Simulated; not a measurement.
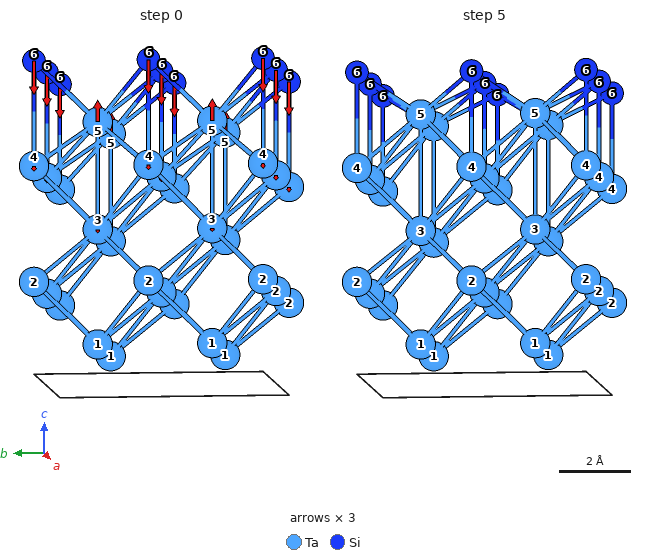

The structure of a slab of composition Ta$_{5}$Si (cut from the Im-3m phase) before (left) and after (right) a constrained relaxation, at one scale. The red arrows give the displacements, 3 times their true length.

The picture is a ball-and-stick view of the 2 × 2 repeat of the cell, outlined in the plane, without the vacuum, seen from a free direction.

Case: Si put over a Ta atom of a lower plane. The slab is the (1 0 0) face of Ta with Si on it. 2 atoms are held fixed.

Theory: DFT PBEsol, scalar-relativistic, plane waves, PAW. Set-up: plane-wave cutoff 420 eV; k-point mesh 9 × 9 × 1; occupations gaussian; smearing width 0.1 eV; no spin polarisation; dipole correction; atoms relaxed in a fixed cell; force threshold 0.03 eV/Å; at most 70 steps.

**Describe what moved and what it gained.**

The energy falls by 0.658 eV per cell of the calculation in 4 accepted moves (5 points after the start). Largest force component left free by the constraints: 2.8 eV/Å at the start, 0.016 eV/Å at the end. 1 step only repeated the SCF at the same geometry. Si6 moves most: 0.33 Å along the normal (−c). By element the largest moves are Si 0.33 Å, Ta 0.22 Å. The lattice vectors keep their values. Some distances before and after: Ta4–Si6 3.010 → 2.734 Å, Ta5–Si6 2.818 → 2.548 Å, Ta3–Ta5 3.077 → 3.329 Å, Ta4–Ta5 2.715 → 2.864 Å. Among the angles between lasting bonds that change: Ta5–Si6–Ta5 110.8° → 131.1°, Ta4–Si6–Ta5 55.4° → 65.5°, Ta5–Si6–Ta5 71.2° → 80.1°.

Limits of the set-up: the periodic images lie only 3.3 Å apart, so the values are limited by the cell's size.

Run time: the PBEsol relaxation behind this (6 atoms in its input) needed 1.7 min on one thread of Arm Neoverse V2, with a peak memory of 0.49 GiB. Launch command: `dft run input.yaml --threads 1 --pin off --max-ram 2560MiB --backend cpu --events-out ev --progress --plain --runs-dir out`. The host was shared, so the time is rough. The program was a development build.
